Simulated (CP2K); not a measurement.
## Energy of AlCo along an even scaling of the cell

System: AlCo (Pm-3m, 2 atoms in the cell).
Method: Kohn-Sham DFT of a periodic cell, LDA, GTH-PADE with UZH-TZVP basis, spin-polarised (CP2K 2026.2).

The 6 runs differ only in the geometry, by an even scaling of the cell at fixed fractional positions. The structure derives from a Materials Project entry.

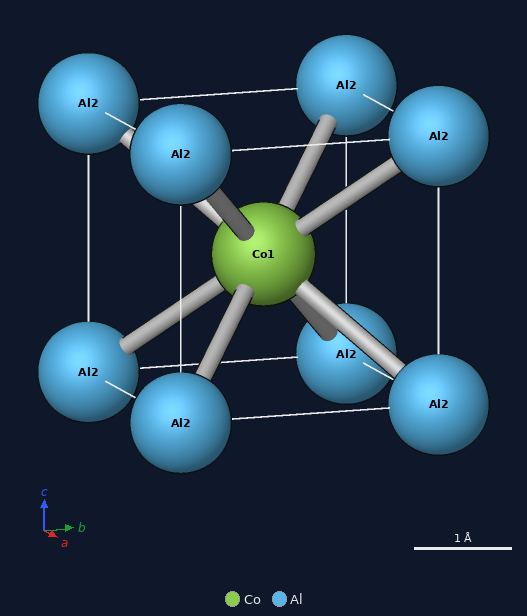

Figure 1. The structure of run 4 (ball-and-stick view of the cell of the calculation, seen slightly off an axis; atoms are numbered from 1 in the order of the input).

### Input of run 4
```
&GLOBAL
  PROJECT alco_eos
  RUN_TYPE ENERGY_FORCE
  PRINT_LEVEL LOW
&END GLOBAL
&FORCE_EVAL
  METHOD QS
  STRESS_TENSOR ANALYTICAL
  &DFT
    BASIS_SET_FILE_NAME BASIS_MOLOPT_UZH
    POTENTIAL_FILE_NAME GTH_POTENTIALS
    UKS T
    MULTIPLICITY 3
    WFN_RESTART_FILE_NAME previous-RESTART.kp
    &MGRID
      CUTOFF 850
      REL_CUTOFF 60
      NGRIDS 5
    &END MGRID
    &QS
      METHOD GPW
      EPS_DEFAULT 1.0E-9
    &END QS
    &KPOINTS
      SCHEME MONKHORST-PACK 9 9 9
      GAMMA_CENTERED T
      SYMMETRY T
      SYMMETRY_BACKEND SPGLIB
    &END KPOINTS
    &SCF
      SCF_GUESS RESTART
      EPS_SCF 1.0E-6
      MAX_SCF 150
      ADDED_MOS 13 15
      CHOLESKY OFF
      EPS_EIGVAL 1.0E-7
      &DIAGONALIZATION ON
        ALGORITHM STANDARD
      &END DIAGONALIZATION
      &MIXING ON
        METHOD PULAY_MIXING
        ALPHA 0.4
        BETA 1.5
        NBUFFER 6
      &END MIXING
      &SMEAR ON
        METHOD FERMI_DIRAC
        ELECTRONIC_TEMPERATURE [K] 580.226
      &END SMEAR
    &END SCF
    &XC
      &XC_FUNCTIONAL
        &LDA_X
        &END LDA_X
        &LDA_C_PW
        &END LDA_C_PW
      &END XC_FUNCTIONAL
    &END XC
    &PRINT
      &KPOINTS ON
      &END KPOINTS
      &MULLIKEN ON
      &END MULLIKEN
      &MO ON
        ENERGIES T
        OCCUPATION_NUMBERS T
        &EACH
          QS_SCF 0
        &END EACH
        ADD_LAST NUMERIC
      &END MO
    &END PRINT
  &END DFT
  &SUBSYS
    &CELL
      ABC 2.8380752986 2.8380752986 2.8380752986
      ALPHA_BETA_GAMMA 90.0000000000 90.0000000000 90.0000000000
      PERIODIC XYZ
    &END CELL
    &COORD
      Co  1.4190376493 1.4190376493 1.4190376493
      Al  0.0000000000 0.0000000000 0.0000000000
    &END COORD
    &KIND Co
      BASIS_SET TZVP-MOLOPT-PBE-GTH-q17
      POTENTIAL GTH-PADE-q17
      MAGNETIZATION 2.0
    &END KIND
    &KIND Al
      BASIS_SET TZVP-MOLOPT-PBE-GTH-q3
      POTENTIAL GTH-PADE-q3
    &END KIND
    &PRINT
      &ATOMIC_COORDINATES ON
      &END ATOMIC_COORDINATES
      &CELL ON
      &END CELL
    &END PRINT
  &END SUBSYS
  &PRINT
    &FORCES ON
    &END FORCES
    &STRESS_TENSOR ON
    &END STRESS_TENSOR
  &END PRINT
&END FORCE_EVAL
```

Command:
```bash
OMP_NUM_THREADS=1 cp2k.psmp -i alco_eos.inp -o alco_eos.out
```

Run 2 differs from it as follows:
```diff
-      ABC 2.8380752986 2.8380752986 2.8380752986
+      ABC 2.7812984956 2.7812984956 2.7812984956
-      Co  1.4190376493 1.4190376493 1.4190376493
+      Co  1.3906492478 1.3906492478 1.3906492478
```

### Results, with one run withheld

```csv
run,volume per atom (Å³),"free energy per atom, from the lowest run given (meV)",pressure (GPa)
1,10.533,1.78,5.26
2,10.758,?,?
3,10.982,0.00,−3.66
4,11.430,20.61,−10.87
5,11.654,37.96,−13.92
6,11.878,59.38,−16.66
```

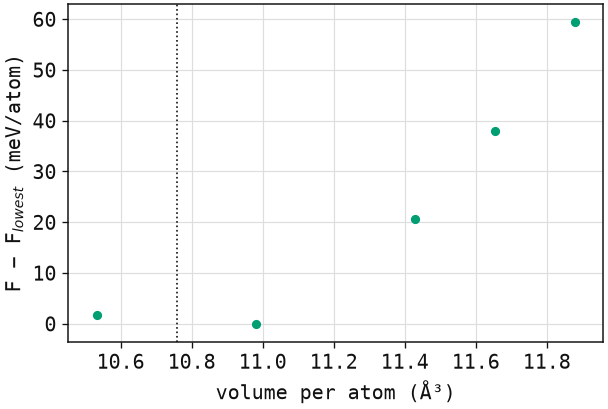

Figure 2. Free energy per atom of the runs given; the dotted line marks run 2.

Estimate the energy of run 2 from the others.

A cubic polynomial in V^(−2/3) (the Birch–Murnaghan form), fitted to the 5 runs given, misses them by under 0.01 meV per atom. With x = V^(−2/3) − 0.19884 Å⁻², it reads F = 11.409 − 4553 x + 3.7863e+05 x² + 42487 x³ (meV per atom). At run 2 it gives −2.22 meV per atom, and the run itself gives −2.22. The slope of the fit gives a pressure −dF/dV of 0.55 GPa there, and the run prints 0.56 GPa. The fit has its minimum at 10.786 Å³ per atom, where V d²F/dV² gives 210 GPa: the bulk modulus at this level, since symmetry fixes the shape and the positions.

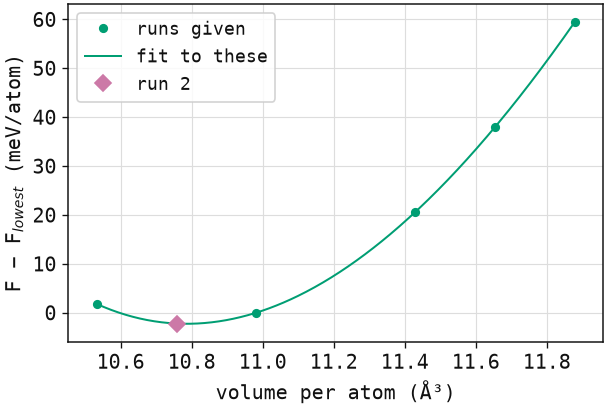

Figure 3. The fit and the withheld run.

### Some lines of the output (run 2)
```
[...]
 CELL| Volume [angstrom^3]:                                            21.515072
 CELL_REF| Volume [angstrom^3]:                                        21.515072
                        Smear method:                                FERMI_DIRAC
  Step     Update method      Time    Convergence         Total energy    Change
  Fermi energy:                                                 0.44944914205536
  Total energy:                                              -147.52795657778265
  Total energy (extrapolated to T->0):                       -147.52788370611657
 MO| E(Fermi):            0.449449 a.u.         12.230133 eV
```

Time and hardware: 6 timed runs behind this (LDA single point; inputs of 2 atoms) needed 45 to 63 s of wall time each (median 51 s), on one thread of Intel Xeon 6975P-C (Granite Rapids). The hosts were shared with other jobs.
